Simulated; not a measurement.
System: ZrS, space group Fm-3m (No. 225).

Starting cell:
```
Zr S
1.0
     0.00000    2.58308    2.58308
     2.58308    0.00000    2.58308
     2.58308    2.58308    0.00000
Zr S
1 1
Direct
  0.00000 0.00000 0.00000
  0.50000 0.50000 0.50000
```

Calculation: third-order Birch-Murnaghan fit to density functional energies at scaled volumes of the given relaxed cell, shape and atoms relaxed at each volume (as far as symmetry leaves them free); energies count from the fitted minimum; plane waves with PAW datasets, Γ-centred k mesh. Level: PBEsol, no spin polarisation.

wave cutoff 420 eV; k mesh 14×14×14; occupations Gaussian; smearing width 0.1 eV.

What does the calculation give for the energy above the minimum and pressure against volume? The volume takes the values 16.201, 16.718, 17.235, 17.752, 18.269 Å³/atom.

A third-order Birch–Murnaghan fit gives V0 = 17.23 Å³/atom, B0 = 148 GPa and B′ = 4.4. The energy above the minimum is 31.9 meV/atom at volume 16.201 Å³/atom and 26.0 meV/atom at 18.269 Å³/atom; the lowest computed point is at volume 17.235 Å³/atom (0.0 meV/atom), and no other minimum shows. The pressure falls from 10.50 GPa at volume 16.201 Å³/atom to −7.59 GPa at 18.269 Å³/atom, and changes sign near 17.23 Å³/atom. The solid is metallic at every point.

```json
{"volume (Å³/atom)": "16.201", "energy above the minimum (meV/atom)": "31.9", "pressure (GPa)": "10.50"}
{"volume (Å³/atom)": "16.718", "energy above the minimum (meV/atom)": "7.5", "pressure (GPa)": "4.82"}
{"volume (Å³/atom)": "17.235", "energy above the minimum (meV/atom)": "0.0", "pressure (GPa)": "-0.01"}
{"volume (Å³/atom)": "17.752", "energy above the minimum (meV/atom)": "6.9", "pressure (GPa)": "-4.11"}
{"volume (Å³/atom)": "18.269", "energy above the minimum (meV/atom)": "26.0", "pressure (GPa)": "-7.59"}
```

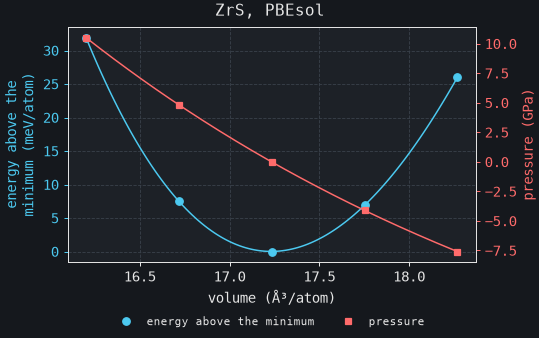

Wall times with 2 atoms in the input, where recorded: PBEsol single point (4 runs), 4.7 to 8.6 s each on one thread of Intel Xeon Platinum 8259CL (Skylake/Cascade Lake); PBEsol cell relaxation, 8.6 s on one thread of Intel Xeon 6975P-C (Granite Rapids). Launch command: `dft run input.yaml --threads 1 --pin off --max-ram 2560MiB --backend cpu --events-out ev --progress --plain --runs-dir out`. This isn't a like-for-like benchmark. The hosts were shared, so the times are rough. The program was a development build.
